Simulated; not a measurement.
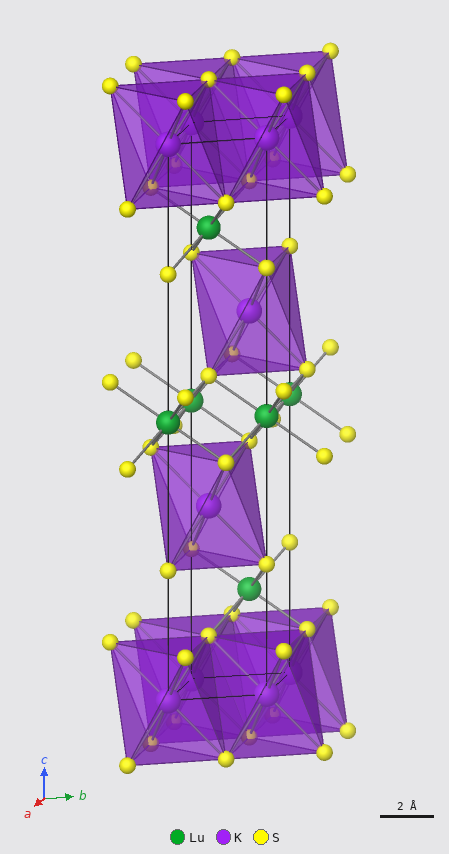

Shown here is a polyhedral view of the crystal, taken slightly off an axis. Lines trace the edges of the conventional unit cell. A few atoms beyond the faces are included. Cell: a = 3.91 Å, b = 3.91 Å, c = 21.66 Å, α = 90.00°, β = 90.00°, γ = 120.00°.

Note that this is a measured structure from the Crystallography Open Database, scaled to 97.2 % of the listed volume, and that it hasn't been relaxed. It went into a calculation with the program.

**Notes on the structure:**

It has the composition KLuS$_{2}$. The atoms follow space group R-3m (No. 166); the Bravais lattice is rhombohedral (trigonal R). Type of structure: α-NaFeO₂ type. In the cell are 3 K, 3 Lu, 6 S, which makes 3 formula units. The polyhedra are KS6 octahedra; they share edges. The Lu atoms are each bonded to six S in an octahedral arrangement at about 2.7 Å. About every K there are six S in a distorted octahedral arrangement at about 3.1 Å. About every S there are three Lu and three K in a distorted octahedral arrangement (about 2.7 Å to Lu, 3.1 Å to K).

Run with an electronic-structure code, DFT, PAW plane waves, PBE and these settings: a kinetic-energy cutoff of 420 eV, k-points about 0.23 Å⁻¹ apart, cold smearing of 0.1 eV, no spin polarisation.

**Metal or not?**

A semiconductor at this level, with a gap of 2.23 eV on the k-mesh.

**Give the Bader charge of each element.**

K +0.78 e; Lu +1.91 e; S -1.35 e.

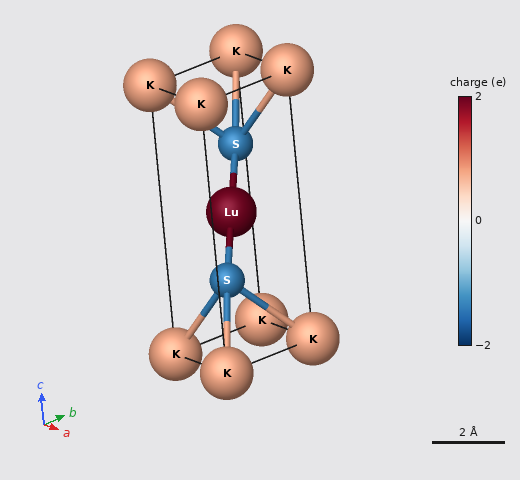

The atoms coloured by those charges. The run's cell of 4 atoms is drawn, so axes and origin can differ from the first picture.

**Do the forces and the stress vanish for this geometry?**

No. The largest force is 0.11 eV/Å, on S. The pressure is 2.7 GPa, so the cell would expand.

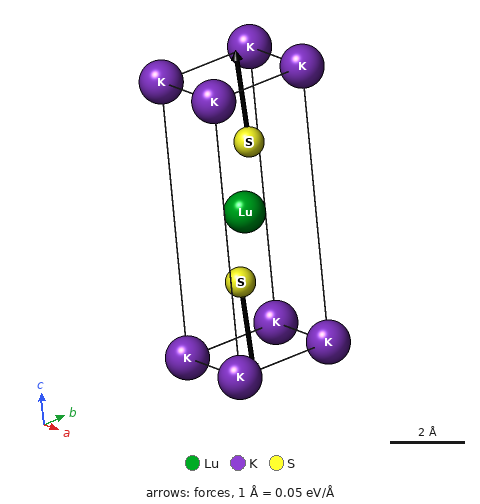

The forces as arrows. The run's cell of 4 atoms is drawn, so axes and origin can differ from the first picture.

The run behind this (4 atoms in its input) took 37 s of wall time on one thread (processor not recorded). The program was a development build.
